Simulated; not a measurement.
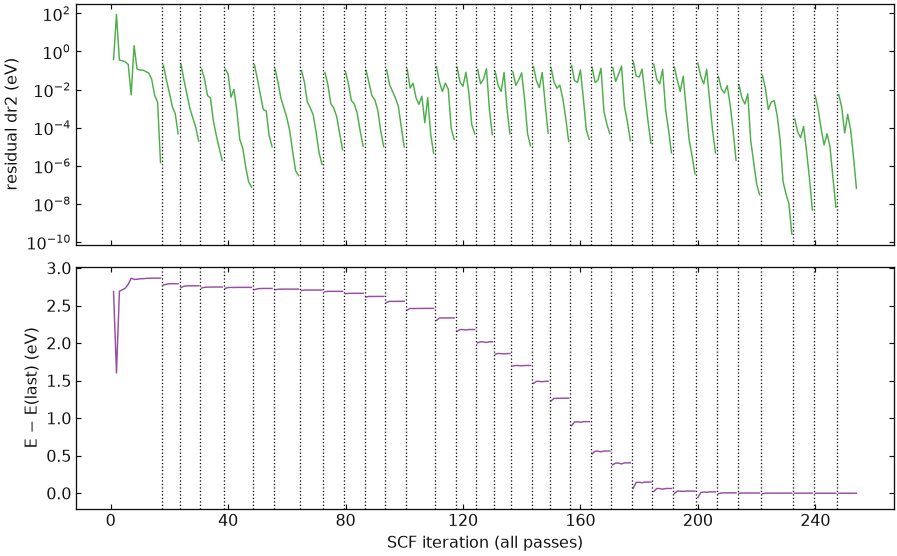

The plot shows the SCF iterations of a calculation: density residual dr2, Harris–Foulkes energy less its last value. Each stretch between dotted lines is the SCF of one geometry step of a relaxation. The starting density is a sum of atomic densities corrected by a trained network.

Program: an electronic-structure code.

```
crystal:
  lattice:
    - [4.9152816276, 0.0, 0.0]
    - [0.0, 5.422087407, 0.0]
    - [0.0, 0.0, 26.947951914]
  atoms:
    - { symbol: O, position: [0.726843589, 0.7797716533, 0.2968685719] }
    - { symbol: O, position: [0.9310901049, 0.2202283467, 0.3183773962] }
    - { symbol: Si, position: [0.2330595199, 0.3333333333, 0.3272186313] }
    - { symbol: Si, position: [0.7330595199, 0.0, 0.3379224559] }
    - { symbol: O, position: [0.4310901049, 0.1131049867, 0.346763691] }
    - { symbol: O, position: [0.226843589, 0.55356168, 0.3682725153] }
    - { symbol: O, position: [0.842066306, 0.8868950133, 0.3900428375] }
    - { symbol: Si, position: [0.0338809602, 0.6666666667, 0.4115516619] }
    - { symbol: O, position: [0.842066306, 0.44643832, 0.4330604862] }
    - { symbol: O, position: [0.2297444242, 0.7728716002, 0.4551359724] }
    - { symbol: O, position: [0.4339870407, 0.2133552195, 0.4750441031] }
    - { symbol: Si, position: [0.7357017953, 0.3265002229, 0.484694066] }
    - { symbol: Si, position: [0.2364091073, -0.0036148279, 0.4959117989] }
    - { symbol: O, position: [0.9351928911, 0.1092193059, 0.5038018201] }
    - { symbol: O, position: [0.7115909332, 0.5458453177, 0.5263980894] }
    - { symbol: O, position: [0.3462209714, 0.8785344551, 0.5477779474] }
    - { symbol: Si, position: [0.448428299, 0.6031635292, 0.5616589976] }
    - { symbol: O, position: [0.3070071261, 0.4178788544, 0.5953422517] }
    - { symbol: S, position: [0.5040132617, 0.4141490273, 0.717841357] }
    - { symbol: H, position: [0.3070071261, 0.4178788544, 0.6799497947] }
    - { symbol: H, position: [0.7019121626, 0.3146199559, 0.6858500575] }
basis:
  ecutwfc: 420
kpoints:
  mp_grid: { grid: [3, 3, 1] }
hamiltonian:
  xc: pbe
  dispersion: d3bj
scf:
  occupations: { method: gaussian, width: 0.05 }
output:
  forces: true
  eigenvalues: true
  write_density: true
  write_potential: true
  elf: true
  volumetric_format: npy
relax:
  adjacent_minimum: "off"
  f_tol: 0.04
  max_steps: 100
  constraints: [{ sites: [0, 1, 2, 3, 4, 5, 6, 7, 8] }]
efield:
  axis: 3
  dipole_correction: true
  ramp_width: 0.04
```

Command:
```bash
dft run input.yaml --threads 2 --pin off --max-ram 5120MiB --backend cpu --events-out ev --progress --plain --runs-dir out
```

### How did this run end?

Converged, in 254 iterations in all. There are 33 passes, of 6 to 17 iterations. In pass 1 (steps counted along the axis), the residual falls unevenly and jumps up by a factor of two or more twice on the way down, most sharply at step 8 (by a factor of about 400). The relaxation met its thresholds.

Run time: the PBE+D3(BJ) relaxation behind this (21 atoms in its input) took 13 min of wall time on 2 threads of Arm Neoverse V1, with a peak memory of 1 GiB. The host was shared, and the program was a development build.
